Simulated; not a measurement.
**Geometry relaxation, with input and output: AlP₁₆Cl₃ (part 2 of 3)**

Continued. System: AlP₁₆Cl₃ (slab, 20 atoms in the cell). Method: DFT PBE+D3(BJ), scalar-relativistic, plane waves, PAW, no spin polarisation; cutoff 420 eV, 3×3×1 k-mesh, Gaussian smearing of 0.1 eV. The structure derives from an entry of the Crystallography Open Database. The input holds or restrains some coordinates. Forces given for the steps count only the free coordinates. It belongs to a series of runs on one base structure; here: 1 AlCl3 a cell, inverted, over a bridge P-P site.

Geometry of the input (Å; fractional positions):
```
6.6450  0.0000  0.0000
0.0000  8.3337  0.0000
0.0000  0.0000  23.2734
P  0.2500  0.4640  0.3437
P  0.2500  0.9640  0.3437
P  0.7500  0.4640  0.3437
P  0.7500  0.9640  0.3437
P  0.5000  0.2860  0.3437
P  0.5000  0.7860  0.3437
P  0.0000  0.2860  0.3437
P  0.0000  0.7860  0.3437
P  0.7500  0.0364  0.4361
P  0.7500  0.5364  0.4361
P  0.2500  0.0364  0.4361
P  0.2500  0.5364  0.4361
P  0.5000  0.2136  0.4361
P  0.5000  0.7136  0.4361
P  0.0000  0.2136  0.4361
P  0.0000  0.7136  0.4361
Al 0.8750  0.3750  0.6136
Cl 0.8750  0.3750  0.5247
Cl 1.1127  0.2732  0.6581
Cl 0.6373  0.4768  0.6581
```

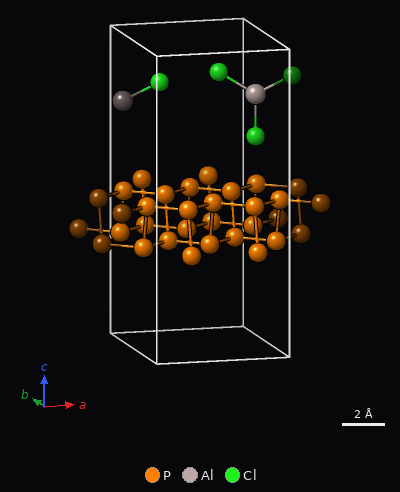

Figure 1. The geometry at step 6 of the log (ball-and-stick view of the cell of the calculation, with the vacuum cut short, seen slightly off an axis; neighbours outside the cell are drawn fainter).

The program's output, continued
```
relax step   2: F+E_penalty+E_count = -15875.36412153 eV  Δ(F+E_penalty+E_count) = -6.102e-1 eV  max|allowed force component| = 7.894e-1 eV/Å  Δτ_max = 0.1946 Å  (6 SCF iters, dr2 threshold 1.00e-4 eV, accepted)
efield: sawtooth ramp at fractional position 0.9809 (handed on by an earlier solve), width 0.0400; the density the first Hamiltonian is built on has a dipole p = 0.020 e·Å; the dipole correction subtracts the counter field D = 2.84e-3 V/Å, which shifts the + side's vacuum level by -0.07 eV against the − side's; the planar-averaged density in the ramp window peaks in size at 1.9e-7 e/Å³
preconditioner: auto → Resta (q_TF=auto, 1.793 Å⁻¹)  ε∞=2.3  [insulator: Δε(μ)=0.377 eV  Ē_g=9.347 eV  σ=0.100 eV  W_gap=0.99  n_scr=114 (ndim 8)  ℏωp=10.5 eV  f_vac=0.625  D(μ)=0.10/eV (n_scr^D=0)  ε∞_Penn≈2.3  vacuum switching on, ρ_ref=6.3e-3 e/Å³]
SCF 3 converged in 7 iterations: F = -15875.646133 eV  dr2 = 3.46e-6
relax step   3: F+E_penalty+E_count = -15875.64613297 eV  Δ(F+E_penalty+E_count) = -2.820e-1 eV  max|allowed force component| = 3.881e-1 eV/Å  Δτ_max = 0.1947 Å  (7 SCF iters, dr2 threshold 3.89e-5 eV, accepted)
efield: sawtooth ramp at fractional position 0.9809 (handed on by an earlier solve), width 0.0400; the density the first Hamiltonian is built on has a dipole p = 0.045 e·Å; the dipole correction subtracts the counter field D = 6.31e-3 V/Å, which shifts the + side's vacuum level by -0.15 eV against the − side's; the planar-averaged density in the ramp window peaks in size at 6.3e-8 e/Å³
preconditioner: auto → Resta (q_TF=auto, 1.793 Å⁻¹)  ε∞=2.3  [insulator: Δε(μ)=0.349 eV  Ē_g=9.329 eV  σ=0.100 eV  W_gap=0.99  n_scr=114 (ndim 8)  ℏωp=10.5 eV  f_vac=0.623  D(μ)=0.17/eV (n_scr^D=0)  ε∞_Penn≈2.3  vacuum switching on, ρ_ref=6.3e-3 e/Å³]
SCF 4 converged in 7 iterations: F = -15875.818379 eV  dr2 = 1.94e-6
relax step   4: F+E_penalty+E_count = -15875.81837878 eV  Δ(F+E_penalty+E_count) = -1.722e-1 eV  max|allowed force component| = 3.397e-1 eV/Å  Δτ_max = 0.1916 Å  (7 SCF iters, dr2 threshold 1.06e-5 eV, accepted)
efield: sawtooth ramp at fractional position 0.9809 (handed on by an earlier solve), width 0.0400; the density the first Hamiltonian is built on has a dipole p = 0.050 e·Å; the dipole correction subtracts the counter field D = 6.96e-3 V/Å, which shifts the + side's vacuum level by -0.16 eV against the − side's; the planar-averaged density in the ramp window peaks in size at 1.8e-7 e/Å³
preconditioner: auto → Resta (q_TF=auto, 1.793 Å⁻¹)  ε∞=2.3  [insulator: Δε(μ)=0.333 eV  Ē_g=9.325 eV  σ=0.100 eV  W_gap=0.98  n_scr=114 (ndim 8)  ℏωp=10.5 eV  f_vac=0.621  D(μ)=0.22/eV (n_scr^D=0)  ε∞_Penn≈2.3  vacuum switching on, ρ_ref=6.3e-3 e/Å³]
SCF 5 converged in 7 iterations: F = -15875.932187 eV  dr2 = 2.35e-6
relax step   5: F+E_penalty+E_count = -15875.93218741 eV  Δ(F+E_penalty+E_count) = -1.138e-1 eV  max|allowed force component| = 1.479e-1 eV/Å  Δτ_max = 0.1950 Å  (7 SCF iters, dr2 threshold 2.79e-5 eV, accepted)
efield: sawtooth ramp at fractional position 0.9809 (handed on by an earlier solve), width 0.0400; the density the first Hamiltonian is built on has a dipole p = 0.033 e·Å; the dipole correction subtracts the counter field D = 4.67e-3 V/Å, which shifts the + side's vacuum level by -0.11 eV against the − side's; the planar-averaged density in the ramp window peaks in size at 1.3e-7 e/Å³
preconditioner: auto → Resta (q_TF=auto, 1.793 Å⁻¹)  ε∞=2.3  [insulator: Δε(μ)=0.324 eV  Ē_g=9.316 eV  σ=0.100 eV  W_gap=0.98  n_scr=114 (ndim 8)  ℏωp=10.5 eV  f_vac=0.619  D(μ)=0.26/eV (n_scr^D=0)  ε∞_Penn≈2.3  vacuum switching on, ρ_ref=6.3e-3 e/Å³]
SCF 6 converged in 8 iterations: F = -15875.998559 eV  dr2 = 2.19e-7
relax step   6: F+E_penalty+E_count = -15875.99855935 eV  Δ(F+E_penalty+E_count) = -6.637e-2 eV  max|allowed force component| = 1.364e-1 eV/Å  Δτ_max = 0.2000 Å  (8 SCF iters, dr2 threshold 4.15e-6 eV, accepted)
efield: sawtooth ramp at fractional position 0.9809 (handed on by an earlier solve), width 0.0400; the density the first Hamiltonian is built on has a dipole p = 0.019 e·Å; the dipole correction subtracts the counter field D = 2.63e-3 V/Å, which shifts the + side's vacuum level by -0.06 eV against the − side's; the planar-averaged density in the ramp window peaks in size at 7.9e-8 e/Å³
preconditioner: auto → Resta (q_TF=auto, 1.793 Å⁻¹)  ε∞=2.3  [insulator: Δε(μ)=0.319 eV  Ē_g=9.313 eV  σ=0.100 eV  W_gap=0.97  n_scr=114 (ndim 8)  ℏωp=10.5 eV  f_vac=0.617  D(μ)=0.28/eV (n_scr^D=0)  ε∞_Penn≈2.3  vacuum switching on, ρ_ref=6.3e-3 e/Å³]
SCF 7 converged in 8 iterations: F = -15876.031743 eV  dr2 = 1.48e-7
relax step   7: F+E_penalty+E_count = -15876.03174255 eV  Δ(F+E_penalty+E_count) = -3.318e-2 eV  max|allowed force component| = 4.600e-2 eV/Å  Δτ_max = 0.2000 Å  (8 SCF iters, dr2 threshold 3.53e-6 eV, accepted)
efield: sawtooth ramp at fractional position 0.9809 (handed on by an earlier solve), width 0.0400; the density the first Hamiltonian is built on has a dipole p = 0.010 e·Å; the dipole correction subtracts the counter field D = 1.34e-3 V/Å, which shifts the + side's vacuum level by -0.03 eV against the − side's; the planar-averaged density in the ramp window peaks in size at 1.2e-7 e/Å³
preconditioner: auto → Resta (q_TF=auto, 1.793 Å⁻¹)  ε∞=2.3  [insulator: Δε(μ)=0.306 eV  Ē_g=9.305 eV  σ=0.100 eV  W_gap=0.97  n_scr=114 (ndim 8)  ℏωp=10.5 eV  f_vac=0.616  D(μ)=0.34/eV (n_scr^D=0)  ε∞_Penn≈2.3  vacuum switching on, ρ_ref=6.3e-3 e/Å³]
SCF 8 converged in 9 iterations: F = -15876.034366 eV  dr2 = 1.09e-8
relax step   8: F+E_penalty+E_count = -15876.03436561 eV  Δ(F+E_penalty+E_count) = -2.623e-3 eV  max|allowed force component| = 1.256e-1 eV/Å  Δτ_max = 0.1243 Å  (9 SCF iters, accepted)
efield: sawtooth ramp at fractional position 0.9809 (handed on by an earlier solve), width 0.0400; the density the first Hamiltonian is built on has a dipole p = -0.000 e·Å; the dipole correction subtracts the counter field D = -4.95e-6 V/Å, which shifts the + side's vacuum level by +0.00 eV against the − side's; the planar-averaged density in the ramp window peaks in size at 2.1e-7 e/Å³
preconditioner: auto → Resta (q_TF=auto, 1.793 Å⁻¹)  ε∞=2.3  [insulator: Δε(μ)=0.312 eV  Ē_g=9.304 eV  σ=0.100 eV  W_gap=0.97  n_scr=114 (ndim 8)  ℏωp=10.5 eV  f_vac=0.615  D(μ)=0.31/eV (n_scr^D=0)  ε∞_Penn≈2.3  vacuum switching on, ρ_ref=6.3e-3 e/Å³]
SCF 9 converged in 7 iterations: F = -15876.039914 eV  dr2 = 1.42e-7
relax step   9: F+E_penalty+E_count = -15876.03991373 eV  Δ(F+E_penalty+E_count) = -5.548e-3 eV  max|allowed force component| = 2.894e-2 eV/Å  Δτ_max = 0.0302 Å  (7 SCF iters, dr2 threshold 1.79e-6 eV, accepted)
iter 1 solved again at ethr=1.52e-10 eV; its pass at ethr=3.10e-3 eV (dr2=1.58e-7 eV) is discarded
SCF iter   1: F=—  HF=-15876.039929 eV  |F-HF|=—  |Δ(HF+E_count)|=         —  Δρ=3.02e-6  dr2=1.67e-7  ethr=1.52e-10  p=0.001 e·Å  D=1.81e-4 V/Å  ΔV_dip=-0.00 eV  dr2_dipole=1.43e-8  V_vac-E_F(+/−)=4.37/4.37 eV  ⟨swp⟩=2.0  Hψ=903  notcnv=0
efield: sawtooth ramp at fractional position 0.9809 (handed on by an earlier solve), width 0.0400; the density the first Hamiltonian is built on has a dipole p = 0.001 e·Å; the dipole correction subtracts the counter field D = 1.81e-4 V/Å, which shifts the + side's vacuum level by -0.00 eV against the − side's; the planar-averaged density in the ramp window peaks in size at 2.1e-7 e/Å³
preconditioner: auto → Resta (q_TF=auto, 1.793 Å⁻¹)  ε∞=2.3  [insulator: Δε(μ)=0.311 eV  Ē_g=9.303 eV  σ=0.100 eV  W_gap=0.97  n_scr=114 (ndim 8)  ℏωp=10.5 eV  f_vac=0.615  D(μ)=0.31/eV (n_scr^D=0)  ε∞_Penn≈2.3  vacuum switching on, ρ_ref=6.3e-3 e/Å³]
SCF iter   2: F=—  HF=-15876.039914 eV  |F-HF|=—  |Δ(HF+E_count)|=   1.55e-5  Δρ=1.62e-6  dr2=1.22e-7  ethr=1.52e-10  p=0.001 e·Å  D=1.95e-4 V/Å  ΔV_dip=-0.00 eV  dr2_dipole=2.57e-8  V_vac-E_F(+/−)=4.37/4.37 eV  ⟨swp⟩=3.0  Hψ=584  notcnv=0
SCF iter   3: F=-15876.039914 eV  HF=-15876.039914 eV  |F-HF|=1.24e-10  |Δ(HF+E_count)|=   8.36e-9  Δρ=1.05e-6  dr2=2.24e-8  ethr=9.62e-11  p=0.001 e·Å  D=1.83e-4 V/Å  ΔV_dip=-0.00 eV  dr2_dipole=1.11e-9  V_vac-E_F(+/−)=4.37/4.37 eV  ⟨swp⟩=11.6  Hψ=2487  notcnv=0
SCF 10 converged in 3 iterations: F = -15876.039914 eV  dr2 = 2.24e-8
relax step  10: F+E_penalty+E_count = -15876.03991381 eV  Δ(F+E_penalty+E_count) = -8.590e-8 eV  max|allowed force component| = 2.902e-2 eV/Å  Δτ_max = 0.0000 Å  (3 SCF iters, accepted)
WARN: The output density's exchange-correlation potential varies sharply where the density is thin. Do not read a vacuum level from v_tot or v_xc, or from such a field of the output density. On a cell that repeats whose density bears no net charge and no dipole along the vacuum's axis use v_es (v_loc + v_h of the components); under efield.dipole_correction with no amplitude use v_es + v_field, which holds any external_charges[].barrier, or the levels of the report's work_function block, which leave it out; under a non-zero efield.amplitude the vacuum is tilted and has no level; on a cell that repeats and bears such a dipole with no correction it is tilted too, and efield.dipole_correction with no amplitude gives each side of its ramp a level where efield: is served; in a cell that repeats whose density bears a net charge (total_charge, or a fill off its count) it is curved and has none; of a slab under crystal.periodic whose density bears no net charge use v_es, which has a level on each side, short of where the two are joined; of another it falls or rises all the way out and has none; of a slab beside external_charges read slab_vacuum_level instead, which it has where they leave it neutral. The grid or the basis barely resolves most such structure, and the values can differ between equally converged runs; as a rule a tighter scf.convergence.dr2_threshold does not remove it. Where the density itself ripples (under the LDA too) a higher basis.ecutwfc lessens it. The files hold the spikes' plane waves up to the density's cutoff. Files: v_tot_of_output_density and the like, and their columns of v_z.tsv (output.write_potential); v_xc_of_output_density and the like, and their columns of v_comp_z.tsv (output.write_potential_components). Measured: with its Gaussian average of σ = 0.25 Å subtracted twice, the exchange-correlation potential is over 0.1 eV at 6358 of the grid points where the equally averaged density (valence and model cores) is under 1e-3 e/Å³, and 1.42 eV at the most among them, at an averaged density of 4.9e-4 e/Å³. The input density's (outcome.potential() and, of a run that writes arrays, v_tot and v_xc) is over 0.1 eV, so measured, at 6355 points of its own thin density, 1.42 eV at the most. See output.write_potential in the manual, Limitations
SCF converged after 3 iterations
Free energy (F): -15876.039914 eV
Harris-Foulkes:  -15876.039914 eV  (|F-HF|=1.24e-10)
Internal energy: -15876.038348 eV  (E = F + TS)
E sigma→0 (E₀):  -15876.039131 eV
Entropy (-TS):   -0.001566 eV (-0.078 meV/atom)
Fermi energy:    -0.850781 eV
Dipole field:    D = 0.000201 V/Å  (p = 0.001431 e·Å, saw-weighted, corrected)
Work function:   Φ+ = 4.3692 eV   Φ− = 4.3739 eV
Levels:          The Fermi level and band energies are counted from a zero that moves with the ramp; work functions are not
--- Per-component energies (eV) ---
  E_band       = -807.667886
  E_kinetic    = 1630.827370
  E_local      = -28475.869958  (includes V_loc(G=0)·N_el)
  E_nonlocal   = 639.158341
  E_hartree    = 13437.772983
  E_xc         = -1341.783508
  E_vxc        = -1362.571745  (∫ρ·V_xc dr)
  E_paw        = -11554.678181  (= ΣΔE_a)
  E_vpaw       = -114.785236  (= ΣTr[D̂ρ^β])
  E_aug_tail   = 0.000319  (compensation charges beyond the density's cutoff)
  E_efield     = 0.000000  (sawtooth field / dipole correction)
  E_vefield    = 0.023352  (∫n·V_field dr)
  E_ewald      = 9793.099631
  E_disp       = -4.565345  (pairwise vdW)
  E_smearing   = -0.001566  (= −TS)
  E_closure    = 0.000000  (closes the sum)
  Σ components = -15876.039914   (vs F -15876.039914, Δ=0.00e0)
--- Forces (eV/Å), atoms counted from 1 ---
  atom   1  P     -0.00602309    -0.09660294     0.01183159
  atom   2  P      0.00240569    -0.08732574     0.01634354
  atom   3  P      0.00408970    -0.09850471    -0.05568510
  atom   4  P     -0.00045197    -0.08763447     0.01733203
  atom   5  P      0.00602309     0.09660294     0.01183159
  atom   6  P     -0.00240569     0.08732574     0.01634354
  atom   7  P     -0.00408970     0.09850471    -0.05568510
  atom   8  P      0.00045197     0.08763447     0.01733203
  atom   9  P      0.00040312     0.00104653     0.00390212
  atom  10  P     -0.00148307     0.00381056    -0.00789948
  atom  11  P      0.00252390    -0.00079268     0.00105273
  atom  12  P     -0.00226847     0.00065228     0.00411123
  atom  13  P      0.00226847    -0.00065228     0.00411123
  atom  14  P     -0.00252390     0.00079268     0.00105273
  atom  15  P      0.00148307    -0.00381056    -0.00789948
  atom  16  P     -0.00040312    -0.00104653     0.00390212
  atom  17  Al     0.00000000    -0.00000000    -0.02616040
  atom  18  Cl     0.00000000    -0.00000000     0.02902308
  atom  19  Cl     0.00796670    -0.00540171     0.00751857
  atom  20  Cl    -0.00796670     0.00540171     0.00751857
  max |Σ_I F_I| component: 1.23e-4 eV/Å
--- Band table (eV; the first three rows and the last of 5) ---
  k-point 0: bands = ["-17.6827", "-17.2853", "-17.2644", "-16.6320", "-15.1758", "-15.1422", "-13.7990", "-13.7897", "-13.7885", "-13.2074", "-13.2066", "-11.0355", "-11.0344", "-10.7938", "-10.7936", "-10.0811", "-10.0586", "-9.8945", "-8.1611", "-7.1476", "-6.6361", "-6.5683", "-6.4730", "-6.4592", "-6.3540", "-6.3442", "-6.0891", "-5.7455", "-5.7376", "-5.5356", "-5.3779", "-5.1827", "-5.1372", "-5.1132", "-5.0185", "-4.9906", "-4.5849", "-4.5214", "-4.5049", "-3.9293", "-3.9188", "-3.9177", "-3.8825", "-3.3478", "-3.2932", "-3.2904", "-3.1459", "-2.8415", "-2.8406", "-1.8948", "-1.8938", "-1.1064", "-0.7048", "0.1399", "0.2634", "0.2641", "0.4156", "0.4196", "0.7697", "0.7928", "0.9012", "1.1572", "1.1729", "1.4504", "1.4822", "1.7806", "1.8066", "2.0462", "2.0507", "2.3648", "2.3724", "2.5065"]
  k-point 1: bands = ["-17.6827", "-17.2852", "-17.2645", "-16.4528", "-15.9347", "-14.3510", "-13.8918", "-13.6705", "-13.6694", "-13.3857", "-13.3848", "-10.9168", "-10.9158", "-10.8070", "-10.8065", "-10.6199", "-10.3426", "-8.9456", "-8.1595", "-7.6702", "-6.7388", "-6.7075", "-6.5420", "-6.4616", "-6.2002", "-6.1876", "-5.6814", "-5.6262", "-5.6132", "-5.5282", "-5.3728", "-5.2663", "-5.1425", "-5.1395", "-5.1049", "-4.9710", "-4.8722", "-4.6674", "-4.6552", "-4.5338", "-4.4640", "-3.8253", "-3.4200", "-3.1912", "-3.0927", "-2.8700", "-2.8681", "-2.8455", "-2.8435", "-2.2294", "-2.0568", "-1.0162", "0.0310", "0.1354", "0.1361", "0.3543", "0.5017", "0.5185", "0.9923", "1.1456", "1.3179", "1.3530", "1.4294", "1.4795", "1.5620", "1.8907", "1.8962", "2.0478", "2.2501", "2.2526", "2.3000", "2.3023"]
  k-point 2: bands = ["-17.6700", "-17.2904", "-17.2737", "-16.3036", "-15.3341", "-14.8674", "-14.8345", "-14.0069", "-13.9782", "-13.4588", "-12.4466", "-11.8842", "-10.3322", "-10.1310", "-10.1276", "-9.9202", "-9.9002", "-8.5932", "-8.1393", "-7.3674", "-7.3571", "-6.8923", "-6.5192", "-6.4978", "-6.2541", "-6.2348", "-6.1511", "-5.9818", "-5.9051", "-5.8715", "-5.8050", "-5.6211", "-5.2001", "-5.1438", "-5.0681", "-4.9567", "-4.9185", "-4.7942", "-4.7832", "-4.5792", "-4.3716", "-4.3489", "-3.8189", "-3.6586", "-3.1574", "-3.0745", "-3.0662", "-3.0304", "-2.3108", "-2.1060", "-2.0980", "-1.3242", "-0.3828", "-0.3279", "0.5533", "0.8043", "1.0578", "1.1505", "1.3744", "1.4976", "1.5126", "1.6763", "1.7545", "1.7726", "2.1053", "2.1204", "2.2492", "2.2791", "2.7423", "2.9560", "2.9684", "3.1257"]
  k-point 4: bands = ["-17.6700", "-17.2904", "-17.2737", "-16.1267", "-15.6159", "-15.1679", "-14.6921", "-14.0451", "-13.5642", "-13.2505", "-12.6924", "-11.5924", "-10.9613", "-10.5440", "-10.5231", "-9.2832", "-8.7997", "-8.7399", "-8.1398", "-7.6234", "-7.5601", "-7.0879", "-6.6333", "-6.6209", "-6.5459", "-6.4999", "-6.4393", "-6.2150", "-5.9079", "-5.6269", "-5.4258", "-5.2036", "-5.1790", "-5.1136", "-5.0666", "-4.9650", "-4.9096", "-4.5967", "-4.4928", "-4.4645", "-4.4087", "-4.1070", "-4.0911", "-3.5168", "-3.4318", "-3.3685", "-2.5695", "-2.4105", "-2.3685", "-2.2798", "-2.1666", "-2.0208", "0.1814", "0.4992", "0.7168", "0.7614", "0.8608", "0.9281", "1.0473", "1.2201", "1.3129", "1.3680", "1.4381", "1.9113", "1.9444", "2.1725", "2.6880", "2.7852", "2.7893", "2.9336", "3.0825", "3.1554"]
--- Relaxed structure (10 steps of the walk, 10 accepted, 0 SCFs on fresh bases) ---
  F+E_penalty+E_count = -15876.03991381 eV   max|allowed force component| = 2.902e-2 eV/Å
  atoms:
    - { symbol: P, position: [0.25, 0.46404860380000007, 0.3437407279] }
    - { symbol: P, position: [0.25, 0.9640486038000001, 0.3437407279] }
    - { symbol: P, position: [0.75, 0.46404860380000007, 0.3437407279] }
    - { symbol: P, position: [0.75, 0.9640486038000001, 0.3437407279] }
    - { symbol: P, position: [0.5, 0.2859513962, 0.3437407279] }
    - { symbol: P, position: [0.5, 0.7859513962000001, 0.3437407279] }
    - { symbol: P, position: [0.0, 0.2859513962, 0.3437407279] }
    - { symbol: P, position: [0.0, 0.7859513962000001, 0.3437407279] }
    - { symbol: P, position: [0.7500966277565426, 0.03685669622108046, 0.43619071753027805] }
    - { symbol: P, position: [0.7498572571430703, 0.535941683472163, 0.43599270914518307] }
    - { symbol: P, position: [0.250060429489608, 0.036837151279073624, 0.4361907664707186] }
    - { symbol: P, position: [0.24988247006156072, 0.5358763573781924, 0.4362378007384586] }
    - { symbol: P, position: [0.5001175299384394, 0.21412364262180789, 0.4362378007384586] }
    - { symbol: P, position: [0.49993957051039206, 0.7131628487209265, 0.4361907664707186] }
    - { symbol: P, position: [0.00014274285692983363, 0.2140583165278373, 0.43599270914518307] }
    - { symbol: P, position: [-9.66277565424217e-5, 0.7131433037789195, 0.43619071753027805] }
    - { symbol: Al, position: [0.8750000000000001, 0.37500000000000006, 0.6629021907652215] }
    - { symbol: Cl, position: [0.8750000000000001, 0.37500000000000006, 0.5735002105889774] }
    - { symbol: Cl, position: [1.108352981896782, 0.2641526551192795, 0.7073388770126469] }
    - { symbol: Cl, position: [0.6416470181032182, 0.48584734488072057, 0.7073388770126469] }
```

Time and hardware: the PBE+D3(BJ) relaxation behind this (20 atoms in its input) needed 5.8 min of wall time on 2 threads of Arm Neoverse V1, with a peak memory of 1.6 GiB. The command was `dft run input.yaml --threads 2 --pin off --max-ram 5120MiB --backend cpu --events-out ev --progress --plain --runs-dir out`. The host was shared, so the time is rough. The program was a development build.
